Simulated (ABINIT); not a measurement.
## CsI: G0W0 calculation (part 1 of 3)

System: CsI (Fm-3m, 2 atoms in the cell).
Method: Kohn-Sham DFT of a periodic cell, LDA, HGH LDA, G0W0, no spin polarisation (ABINIT 10.8.3).

The structure derives from a Materials Project entry. Some settings of this run were made unusual or wrong on purpose.

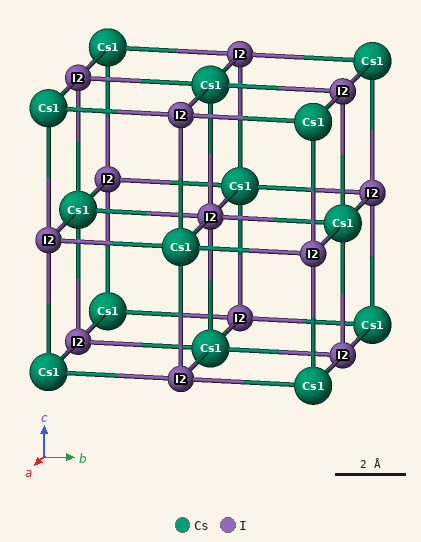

**Figure 1.** The input geometry (ball-and-stick view of the cell 4 times as large as that of the calculation, set on its symmetry axes, seen slightly off an axis; atoms are numbered from 1 in the order of the input). Near neighbours in the crystal (not all of them lie inside the picture): Cs has 6 I at 3.91 Å; I has 6 Cs at 3.91 Å.

The input
```
ndtset 4

pp_dirpath "./"
pseudos "Cs.hgh, I.hgh"

acell 10.4362371526 10.4362371526 10.4362371526
rprim
     0.0000000000     0.7071067812     0.7071067812
     0.7071067812     0.0000000000     0.7071067812
     0.7071067812     0.7071067812     0.0000000000
ntypat 2
znucl 55 53
natom 2
typat 1 2
xred
            0.0            0.0            0.0
            1/2            1/2            1/2

ecut 14.0

kptopt 1
ngkpt 4 4 4
nshiftk 1
shiftk 0.0 0.0 0.0
istwfk *1

ixc 7

occopt 1

nstep 60
diemac 6.0

iomode 3
prteig 0
prtebands 0

nband1 4
tolvrs1 1.0e-12
prtden1 1
prtwf1 0

iscf2 -2
getden2 1
nband2 229
nbdbuf2 20
tolwfr2 1.0e-12
nstep2 120
prtden2 0

optdriver3 3
getwfk3 2
nband3 209
ecuteps3 5.8
ecutwfn3 14.0
inclvkb3 2
ppmodel3 2
nfreqim3 0

optdriver4 4
getwfk4 2
nband4 209
ecuteps4 5.8
ecutsigx4 1.0
ecutwfn4 14.0
symsigma4 1
getscr4 3
getden4 1
ppmodel4 2
gw_qprange4 0

ecutsigx3 1.0
```

Launch command:
```bash
abinit run.abi > log 2>&1
```

Output
```
.Version 10.8.3 of ABINIT
 DATASET    1 : space group Fm -3 m (#225); Bravais cF (face-center cubic)
================================================================================
 Values of the parameters that define the memory need for DATASET  1.
     intxc =       0    ionmov =       0      iscf =       7    lmnmax =       6
     lnmax =       6     mgfft =      36  mpssoang =       3    mqgrid =    3001
     natom =       2  nloc_mem =       1    nspden =       1   nspinor =       1
    nsppol =       1      nsym =      48    n1xccc =       0    ntypat =       2
    occopt =       1   xclevel =       1
       mpw =        2044          nfft =       46656          nkpt =           8
================================================================================
================================================================================

 DATASET    2 : space group Fm -3 m (#225); Bravais cF (face-center cubic)
================================================================================
 Values of the parameters that define the memory need for DATASET  2.
     intxc =       0    ionmov =       0      iscf =      -2    lmnmax =       6
     lnmax =       6     mgfft =      36  mpssoang =       3    mqgrid =    3001
     natom =       2  nloc_mem =       1    nspden =       1   nspinor =       1
    nsppol =       1      nsym =      48    n1xccc =       0    ntypat =       2
    occopt =       1   xclevel =       1
       mpw =        2044          nfft =       46656          nkpt =           8
================================================================================
================================================================================

 DATASET    3 : space group Fm -3 m (#225); Bravais cF (face-center cubic)
================================================================================
 Values of the parameters that define the memory need for DATASET  3.
     intxc =       0    ionmov =       0      iscf =       7    lmnmax =       6
     lnmax =       6     mgfft =      36  mpssoang =       3    mqgrid =    3001
     natom =       2  nloc_mem =       1    nspden =       1   nspinor =       1
    nsppol =       1      nsym =      48    n1xccc =       0    ntypat =       2
    occopt =       1   xclevel =       1
       mpw =        2044          nfft =       46656          nkpt =           8
================================================================================
================================================================================

 DATASET    4 : space group Fm -3 m (#225); Bravais cF (face-center cubic)
================================================================================
 Values of the parameters that define the memory need for DATASET  4.
     intxc =       0    ionmov =       0      iscf =       7    lmnmax =       6
     lnmax =       6     mgfft =      36  mpssoang =       3    mqgrid =    3001
     natom =       2  nloc_mem =       1    nspden =       1   nspinor =       1
    nsppol =       1      nsym =      48    n1xccc =       0    ntypat =       2
    occopt =       1   xclevel =       1
       mpw =        2044          nfft =       46656          nkpt =           8
================================================================================
================================================================================

--------------------------------------------------------------------------------
------------- Echo of variables that govern the present computation ------------
--------------------------------------------------------------------------------
 -outvars: echo values of preprocessed input variables --------
            acell      1.0436237153E+01  1.0436237153E+01  1.0436237153E+01 Bohr
              amu      1.32905430E+02  1.26904470E+02
           diemac      6.00000000E+00
             ecut      1.40000000E+01 Hartree
          ecuteps1     0.00000000E+00 Hartree
          ecuteps2     0.00000000E+00 Hartree
          ecuteps3     5.80000000E+00 Hartree
          ecuteps4     5.80000000E+00 Hartree
         ecutsigx1     0.00000000E+00 Hartree
         ecutsigx2     0.00000000E+00 Hartree
         ecutsigx3     1.00000000E+00 Hartree
         ecutsigx4     1.00000000E+00 Hartree
          ecutwfn1     0.00000000E+00 Hartree
          ecutwfn2     0.00000000E+00 Hartree
          ecutwfn3     1.40000000E+01 Hartree
          ecutwfn4     1.40000000E+01 Hartree
           getden1          0
           getden2          1
           getden3          0
           getden4          1
           getscr1          0
           getscr2          0
           getscr3          0
           getscr4          3
           getwfk1          0
           getwfk2          0
           getwfk3          2
           getwfk4          2
             iscf1          7
             iscf2         -2
             iscf3          7
             iscf4          7
              ixc           7
           jdtset        1    2    3    4
         kptrlatt        4    0    0      0    4    0      0    0    4
          kptrlen      4.17449486E+01
            natom           2
            nband1          4
            nband2        229
            nband3        209
            nband4        209
           nbdbuf1          0
           nbdbuf2         20
           nbdbuf3          0
           nbdbuf4          0
           ndtset           4
          nfreqim1         -1
          nfreqim2         -1
          nfreqim3          0
          nfreqim4         -1
            ngfft          36      36      36
             nkpt           8
           npweps1          0
           npweps2          0
           npweps3        537
           npweps4        537
          npwsigx1          0
          npwsigx2          0
          npwsigx3         51
          npwsigx4         51
            nstep1         60
            nstep2        120
            nstep3         60
            nstep4         60
             nsym          48
           ntypat           2
        optdriver1          0
        optdriver2          0
        optdriver3          3
        optdriver4          4
          ppmodel1          1
          ppmodel2          1
          ppmodel3          2
          ppmodel4          2
           prtden1          1
           prtden2          0
           prtden3          1
           prtden4          1
        prtebands           0
           prteig           0
            prtwf1          0
            prtwf2          1
            prtwf3          1
            prtwf4          1
            rprim      0.0000000000E+00  7.0710678120E-01  7.0710678120E-01
                       7.0710678120E-01  0.0000000000E+00  7.0710678120E-01
                       7.0710678120E-01  7.0710678120E-01  0.0000000000E+00
          spgroup         225
           tolvrs1     1.00000000E-12
           tolvrs2     0.00000000E+00
           tolvrs3     0.00000000E+00
           tolvrs4     0.00000000E+00
           tolwfr1     0.00000000E+00
           tolwfr2     1.00000000E-12
           tolwfr3     0.00000000E+00
           tolwfr4     0.00000000E+00
            typat      1  2
           xangst      0.0000000000E+00  0.0000000000E+00  0.0000000000E+00
                       3.9050812494E+00  3.9050812494E+00  3.9050812494E+00
            xcart      0.0000000000E+00  0.0000000000E+00  0.0000000000E+00
                       7.3795340608E+00  7.3795340608E+00  7.3795340608E+00
             xred      0.0000000000E+00  0.0000000000E+00  0.0000000000E+00
                       5.0000000000E-01  5.0000000000E-01  5.0000000000E-01
            znucl       55.00000   53.00000

================================================================================

 chkinp: Checking input parameters for consistency, jdtset=   1.

 chkinp: Checking input parameters for consistency, jdtset=   2.

 chkinp: Checking input parameters for consistency, jdtset=   3.

 chkinp: Checking input parameters for consistency, jdtset=   4.

================================================================================
== DATASET  1 ==================================================================

--- !DatasetInfo
iteration_state: {dtset: 1, }
dimensions: {natom: 2, nkpt: 8, mband: 4, nsppol: 1, nspinor: 1, nspden: 1, mpw: 2044, }
cutoff_energies: {ecut:  14.0, pawecutdg:  -1.0, }
electrons: {nelect:   8.00000000E+00, charge:   0.00000000E+00, occopt:   1.00000000E+00, tsmear:   1.00000000E-02, }
meta: {optdriver: 0, ionmov: 0, optcell: 0, iscf: 7, paral_kgb: 0, }
...

 Exchange-correlation functional for the present dataset will be:
  LDA: Perdew-Wang 92 LSD fit to Ceperley-Alder data - ixc=7
  J.P.Perdew and Y.Wang, PRB 45, 13244 (1992)

 Real(R)+Recip(G) space primitive vectors, cartesian coordinates (Bohr,Bohr^-1):
 R(1)=  0.0000000  7.3795341  7.3795341  G(1)= -0.0677550  0.0677550  0.0677550
 R(2)=  7.3795341  0.0000000  7.3795341  G(2)=  0.0677550 -0.0677550  0.0677550
 R(3)=  7.3795341  7.3795341  0.0000000  G(3)=  0.0677550  0.0677550 -0.0677550
 Unit cell volume ucvol=  8.0374229E+02 bohr^3
 Angles (23,13,12)=  6.00000000E+01  6.00000000E+01  6.00000000E+01 degrees

 getcut: wavevector=  0.0000  0.0000  0.0000  ngfft=  36  36  36
         ecut(hartree)=     14.000   => boxcut(ratio)=   2.04800

--- Pseudopotential description ------------------------------------------------
- pspini: atom type   1  psp file is ./Cs.hgh
  55.00000   1.00000     10605                znucl, zion, pspdat
    3    1    2    0      2001   0.00000      pspcod,pspxc,lmax,lloc,mmax,r2well

 pspatm : COMMENT -
  the projectors are not normalized,
  so that the KB energies are not consistent with
  definition in PRB44, 8503 (1991).
  However, this does not influence the results obtained hereafter.

- pspini: atom type   2  psp file is ./I.hgh
  53.00000   7.00000     10605                znucl, zion, pspdat
    3    1    2    0      2001   0.00000      pspcod,pspxc,lmax,lloc,mmax,r2well

 pspatm : COMMENT -
  the projectors are not normalized,
  so that the KB energies are not consistent with
  definition in PRB44, 8503 (1991).
  However, this does not influence the results obtained hereafter.

   5.07148281E+02                                ecore*ucvol(ha*bohr**3)
--------------------------------------------------------------------------------

================================================================================

--- !BeginCycle
iteration_state: {dtset: 1, }
solver: {iscf: 7, nstep: 60, nline: 4, wfoptalg: 0, }
tolerances: {tolvrs: 1.00E-12, }
...

     iter   Etot(hartree)      deltaE(h)  residm     vres2
 ETOT  1  -11.808007775043    -1.181E+01 2.818E-02 5.264E+01
 ETOT  2  -11.832928747401    -2.492E-02 1.081E-06 1.441E+00
 ETOT  3  -11.833110493131    -1.817E-04 3.252E-07 1.672E-01
 ETOT  4  -11.833140061481    -2.957E-05 7.572E-08 2.699E-03
 ETOT  5  -11.833140223382    -1.619E-07 8.736E-10 3.763E-04
 ETOT  6  -11.833140299675    -7.629E-08 2.017E-10 7.003E-06
 ETOT  7  -11.833140300219    -5.439E-10 2.175E-12 2.266E-07
 ETOT  8  -11.833140300232    -1.325E-11 6.303E-14 1.504E-08
 ETOT  9  -11.833140300233    -3.446E-13 3.087E-15 7.838E-10
 ETOT 10  -11.833140300233     1.315E-13 2.789E-16 2.871E-12
 ETOT 11  -11.833140300233    -1.119E-13 1.342E-18 3.565E-14

 At SCF step   11       vres2   =  3.56E-14 < tolvrs=  1.00E-12 =>converged.

 Cartesian components of stress tensor (hartree/bohr^3)
  sigma(1 1)=  7.98211329E-05  sigma(3 2)=  0.00000000E+00
  sigma(2 2)=  7.98211329E-05  sigma(3 1)=  0.00000000E+00
  sigma(3 3)=  7.98211329E-05  sigma(2 1)=  0.00000000E+00
```

The ABINIT run behind this (2 atoms in its input) took 5.7 min of wall time on one thread of Arm Neoverse V1. The host was shared, so the time is rough.
